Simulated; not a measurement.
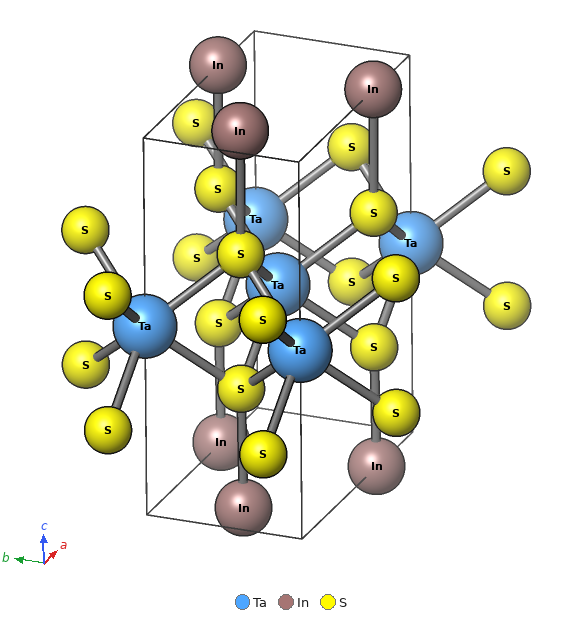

An orthographic ball-and-stick view of the structure, from a general direction. Thin lines show the conventional unit cell, with boundary atoms drawn in all their periodic places. A few atoms beyond the faces are included.

The composition is TaInS2.

> Describe the coordination of Ta.

Six S in a distorted trigonal prismatic arrangement. Some metal-metal contacts may not be counted.

> Give the coordination environment of S.

Each S has three Ta and one In.

> Describe the bonded network.

The bonds build a three-dimensional framework.

Provenance: a structure listed in the Materials Project. The cell was then strained or its atoms displaced on purpose. It went into a calculation with the program.

At this level of theory the cell isn't at rest (stretched, at -4 GPa), so its distances can differ from those at equilibrium, the more so the softer the solid.

The PBEsol single point behind this (4 atoms in its input) took 33 s of wall time on one thread (processor not recorded). The program was a development build.
